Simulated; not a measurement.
# SnO$_{2}$: what the fields show

The calculation's input:

```
crystal:
  lattice:
    - [5.175256, 0.0, 0.0]
    - [0.0, 5.175256, 0.0]
    - [0.0, 0.0, 5.175256]
  atoms:
    - { symbol: Sn, position: [0.0, 0.0, 0.0] }
    - { symbol: Sn, position: [0.5, 0.0, 0.5] }
    - { symbol: Sn, position: [0.5, 0.5, 0.0] }
    - { symbol: Sn, position: [0.0, 0.5, 0.5] }
    - { symbol: O, position: [0.661098, 0.838902, 0.161098] }
    - { symbol: O, position: [0.838902, 0.161098, 0.661098] }
    - { symbol: O, position: [0.161098, 0.661098, 0.838902] }
    - { symbol: O, position: [0.338902, 0.338902, 0.338902] }
    - { symbol: O, position: [0.661098, 0.661098, 0.661098] }
    - { symbol: O, position: [0.838902, 0.338902, 0.161098] }
    - { symbol: O, position: [0.161098, 0.838902, 0.338902] }
    - { symbol: O, position: [0.338902, 0.161098, 0.838902] }
hamiltonian:
  xc: blyp
  pseudopotentials: { kind: paw }
kpoints:
  mp_grid: { grid: [5, 5, 5] }
  band_path:
    path:
      - [[0.0, 0.0, 0.0], [0.0, 0.5, 0.0], [0.5, 0.5, 0.0], [0.0, 0.0, 0.0], [0.5, 0.5, 0.5], [0.0, 0.5, 0.0]]
      - [[0.5, 0.5, 0.0], [0.5, 0.5, 0.5]]
    npoints: 10
scf:
  occupations: { method: fermi_dirac, width: 0.05 }
  n_extra_bands: 30
output:
  forces: true
  stress: true
  eigenvalues: true
  fatbands: false
  write_density: true
  write_potential: true
  elf: true
  volumetric_format: npy
```

Launched as:

```sh
dft run input.yaml --threads 4 --pin off --max-ram 11264MiB --backend cpu --events-out ev --progress --plain --runs-dir out
```

Below, planes, directions and counts refer to the conventional cell (a = 5.18 Å, b = 5.18 Å, c = 5.18 Å, α = 90.00°, β = 90.00°, γ = 90.00°).

Space group Pa-3; a cell that goes back to a database of computed crystals (as listed there, or changed since), not necessarily the ambient phase; computed pressure about 5 GPa in this cell.

These are results of an electronic-structure code, Kohn-Sham DFT of a periodic cell, BLYP, built-in PAW, not measurements.

The density is the valence pseudo-density of a PAW calculation; it isn't the true density close to the nuclei.

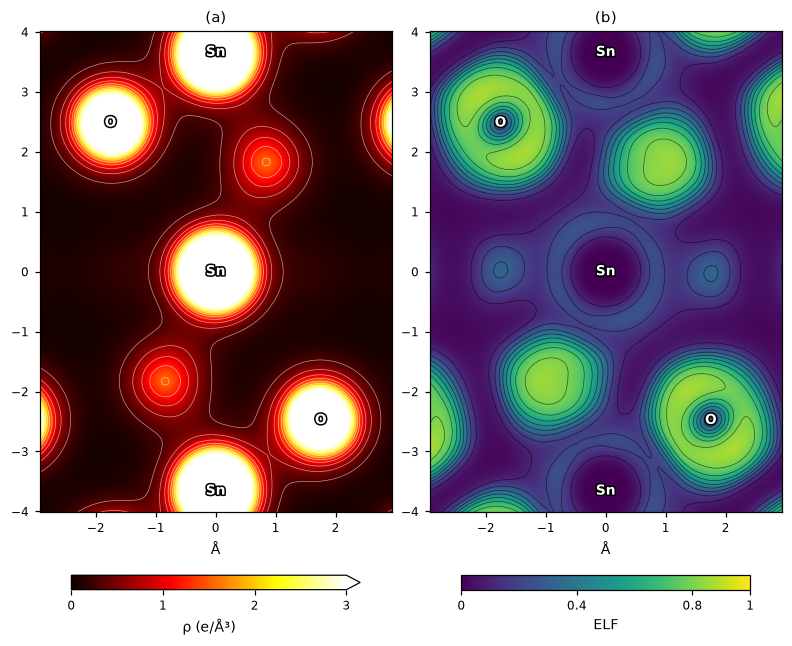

Figure 1. (a) valence pseudo-density; (b) electron localisation function on the (101) plane of the conventional cell.

Read the bonding off the picture.

Answer. Atoms in the plane: Sn and O. Atoms just off the plane (O, 0.7 Å away) can leave unmarked features too. Sn–O (2.11 Å): ρ at the midpoint is about 0.6 e/Å³; the ELF peaks at about 0.80 in the valence shell of O, 0.6 Å from its nucleus, and is about 0.25 at the midpoint (no shared electron pair shows on this line). Between the atoms the lowest density in this plane is 0.05 e/Å³. The ELF also peaks beside O, away from the bonds: lone-pair regions.

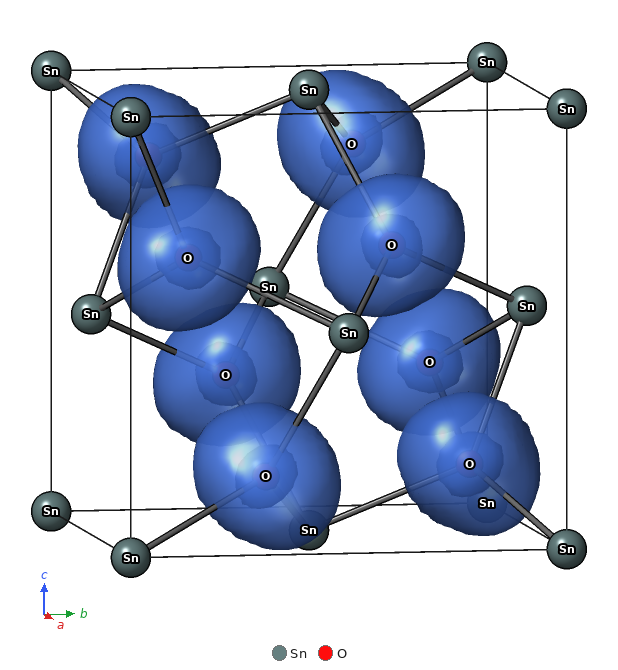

Figure 2. Isosurface of the electron localisation function at 0.7 (blue), seen slightly off an axis. Only the valence region is drawn (cores and ρ < 0.01 e/Å³ removed). Sticks mark near contacts.

Where are the electrons localised?

Answer. The ELF exceeds this value in eight regions wrapped around O (the valence shell of each), counted in one cell of 12 atoms. Regions shared between cells count once.

Does the calculation make it a metal, or give it a gap?

Answer. It is gapped, with a Kohn–Sham gap of 0.58 eV on the k-point mesh, an upper bound to the gap of this method.

Timing: a run of the BLYP band structure behind this (12 atoms in its input) took 9.9 s on 4 threads of Arm Neoverse V1, with a peak memory of 0.74 GiB. The host was shared, and the program was a development build.
